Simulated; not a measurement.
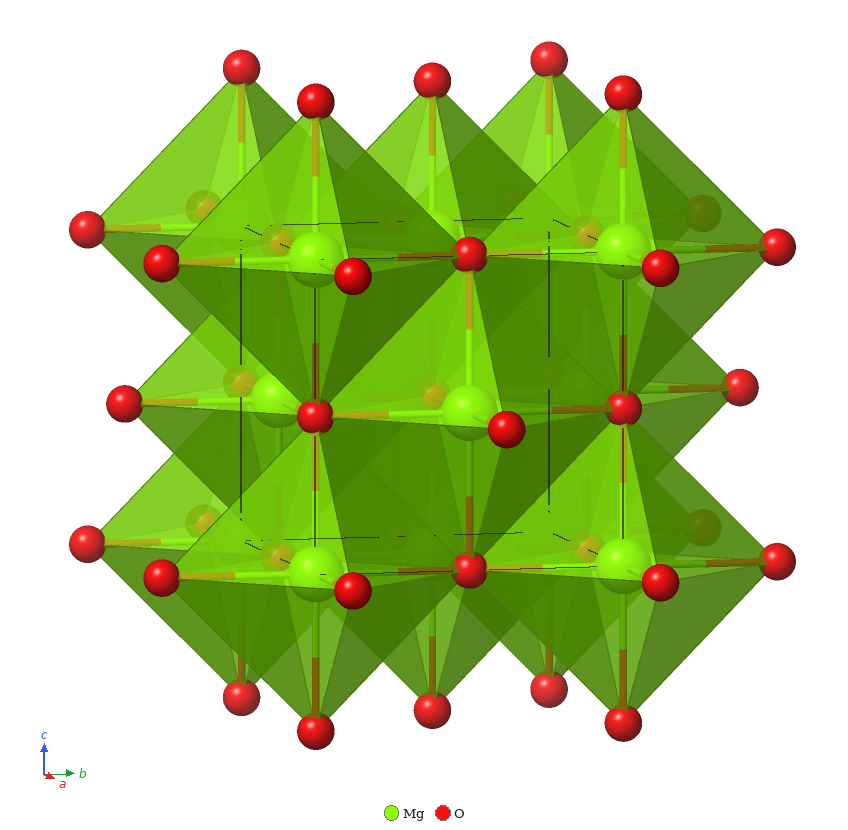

This polyhedral model is shown slightly off an axis. One conventional unit cell is framed, with atoms on its boundary repeated. Some atoms of the next cells are drawn as well. Cell: a = 4.25 Å, b = 4.25 Å, c = 4.25 Å, α = 90.00°, β = 90.00°, γ = 90.00°.

The cell started as a structure as deposited in the Crystallography Open Database. Earlier steps of the study may have refined or changed the cell and positions. It was run through an electronic-structure code as a DFT input.

Question: What can be read from this drawing?

Answer: This is MgO. The space group is Fm-3m (No. 225); the lattice is face-centred cubic. The arrangement is known as rock salt (NaCl type). Content of the cell: 4 Mg, 4 O (Z = 4). The polyhedra are MgO6 octahedra; they share corners and edges. Mg sits among six O in an octahedral arrangement at about 2.1 Å. The O atoms are each bonded to six Mg in an octahedral arrangement at about 2.1 Å.

Computed with DFT PBE, scalar-relativistic, plane waves, PAW. Settings: an energy cutoff of 420 eV, k-points about 0.26 Å⁻¹ apart, Gaussian smearing of 0.02 eV, no spin polarisation.

Question: Predict the gap.

Answer: An insulator at this level, with a gap of 4.46 eV, direct.

Question: What are the atomic charges by Bader's partition?

Answer: Mg +1.72 e; O -1.72 e.

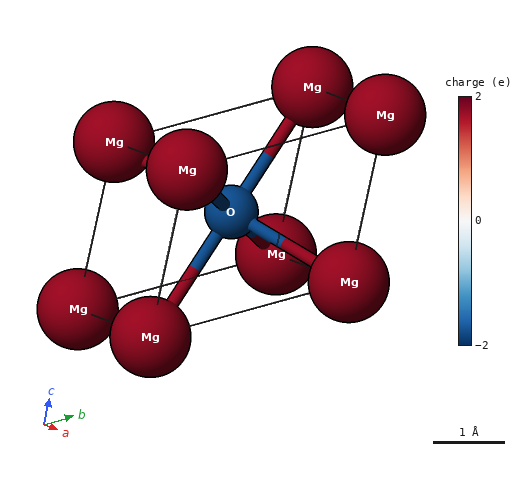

The atoms coloured by those charges. The run's cell of 2 atoms is drawn, so axes and origin can differ from the first picture.

Question: Does this geometry sit at a stationary point of the energy?

Answer: Yes. All forces vanish to within 0.01 eV/Å. The pressure is 0.0 GPa, close to zero.

A run of the PBE single point behind this (2 atoms in its input) needed 7.5 s of wall time on one thread of AMD EPYC 9R45 (Zen 5). The command was `dft run input.yaml --threads 1 --pin off --max-ram 2560MiB --backend cpu --events-out ev --progress --plain --runs-dir out`. The host was shared, so the time is rough. The program was a development build.
